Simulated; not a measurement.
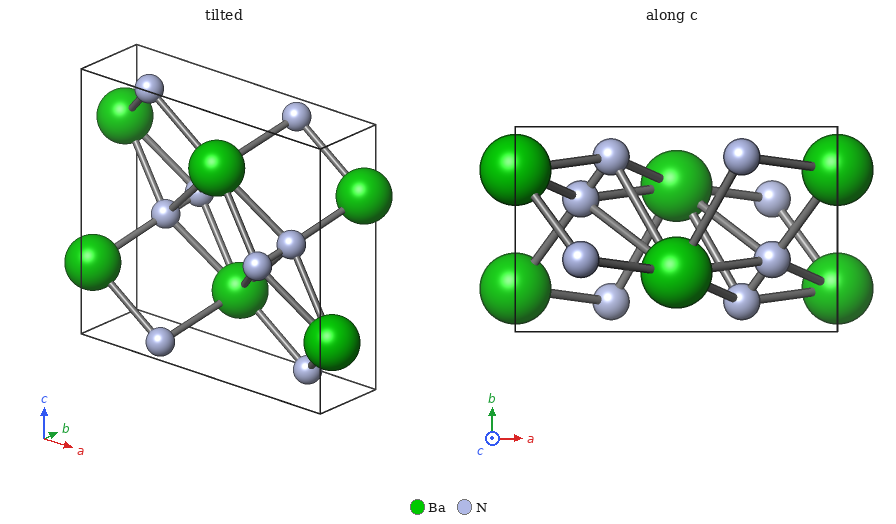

We look at a ball-and-stick model of the crystal slightly off an axis and along the c axis. The conventional unit cell is outlined; an atom on or near a face, edge or corner is repeated at each equivalent position. Cell: a = 7.19 Å, b = 4.43 Å, c = 7.33 Å, α = 90.00°, β = 104.77°, γ = 90.00°.

The structure comes from a measured structure from the Crystallography Open Database. Earlier steps of the study may have refined or changed the cell and positions. The program was used for an electronic-structure calculation on it.

> What structure is drawn here?

The material is BaN₂. The structure has C2/c (No. 15) symmetry and a base-centred monoclinic lattice. There are 12 atoms in the cell: 4 Ba, 8 N. Ba is surrounded by ten N at about 2.6 to 3.1 Å. N is surrounded by five Ba and one N in a distorted octahedral arrangement (about 2.6 to 3.1 Å to Ba, 1.2 Å to N). With all bonds counted the structure is a three-dimensional framework. Leaving out the bonds to Ba, what remains is separate N2 groups.

Run with DFT PBE, scalar-relativistic, plane waves, PAW and these settings: a 420 eV plane-wave basis, k-points about 0.17 Å⁻¹ apart, Gaussian smearing of 0.1 eV, no spin polarisation.

> What does the calculation say: metal or gapped?

No gap: in this calculation bands cross the Fermi level.

> What net charge does each kind of atom have (Bader)?

Ba +1.32 e; N -0.66 e.

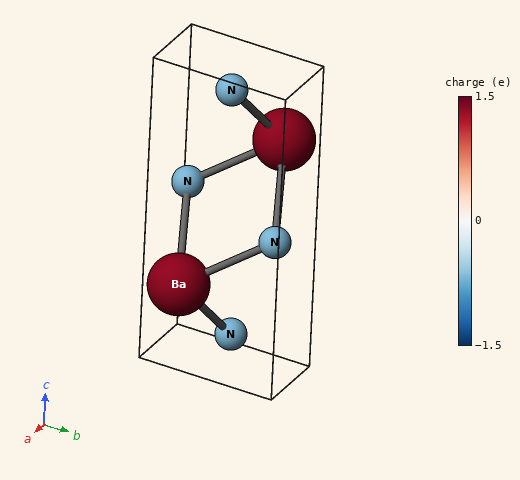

The atoms coloured by those charges. The run's cell of 6 atoms is drawn, so axes and origin can differ from the first picture.

> Is the structure relaxed at this level of theory?

Yes. All forces vanish to within 0.01 eV/Å. The pressure is 0.0 GPa, close to zero.

Cost: the PBE single point behind this (6 atoms in its input) took 5 min on one thread of Intel Xeon Platinum 8175M (Skylake/Cascade Lake). Launch command: `dft run input.yaml --threads 1 --pin off --max-ram 2560MiB --backend cpu --events-out ev --progress --plain --runs-dir out`. The host was shared, so the time is rough. The program was a development build.
